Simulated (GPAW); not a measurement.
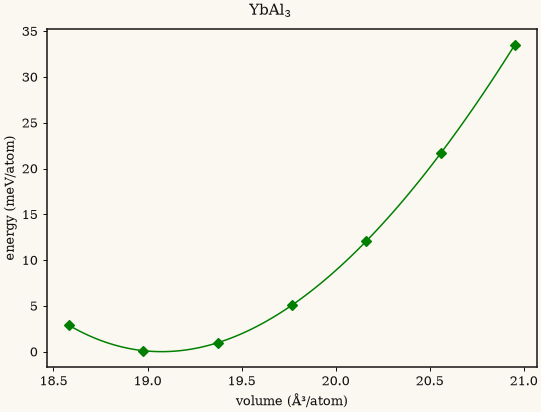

The plot gives the computed energy against volume for YbAl₃, space group Pm-3m (No. 221).

Structure:
```cif
data_structure
_symmetry_space_group_name_H-M 'P 1'
_symmetry_Int_Tables_number 1
_cell_length_a 4.2921
_cell_length_b 4.2921
_cell_length_c 4.2921
_cell_angle_alpha 90.000
_cell_angle_beta 90.000
_cell_angle_gamma 90.000
_cell_volume 79.07
loop_
_atom_site_label
_atom_site_type_symbol
_atom_site_fract_x
_atom_site_fract_y
_atom_site_fract_z
_atom_site_occupancy
Yb1 Yb 0.00000 0.00000 0.00000 1
Al1 Al 0.50000 0.00000 0.50000 1
Al2 Al 0.50000 0.50000 0.00000 1
Al3 Al 0.00000 0.50000 0.50000 1
```

How it was computed, with GPAW 26.7.0: PAW DFT in plane waves, on a grid or in atomic orbitals, collinear spins; energies at scaled volumes of the given cell, shape and fractions fixed, counted from the fit's minimum, third-order Birch-Murnaghan fit. Level: PBE, collinear spin.

- k mesh: 6×6×6
- occupations: Fermi–Dirac
- smearing width: 0.05 eV
- potentials: GPAW PAW data sets (gpaw data 1.2.1)
- wave cutoff: 800 eV
- program settings: basis pw

This calculation gives: equilibrium volume 19.07 Å³/atom and bulk modulus 69.0 GPa.

Now the level changes from PBE to r2SCAN. The second calculation uses k mesh 5×5×5. Predict the effect.

The equilibrium volume falls from 19.07 to 18.68 Å³/atom (−2.0 %) and the bulk modulus rises from 69.0 to 74.7 GPa (+8.3 %).

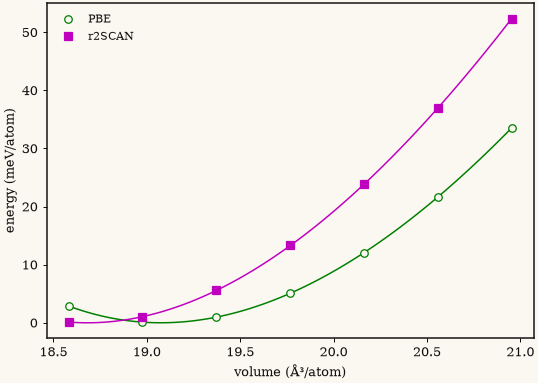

The two results together.

For PBE, limits of the calculation: compensation charges of f shells cut short.

For r2SCAN, limits of the calculation: compensation charges of f shells cut short; the fit and the printed pressures don't fully agree, or the minimum lies near the end of the range.

V0 and the bulk modulus come from third-order Birch–Murnaghan fits.

Wall-clock times with 4 atoms in the input: r2SCAN equation of state, 21 min; PBE equation of state, 21 min. They ran on one thread of AMD EPYC 7R43 (Zen 3). The times give a sense of scale, and aren't a controlled comparison. The hosts were shared, so the times are rough.
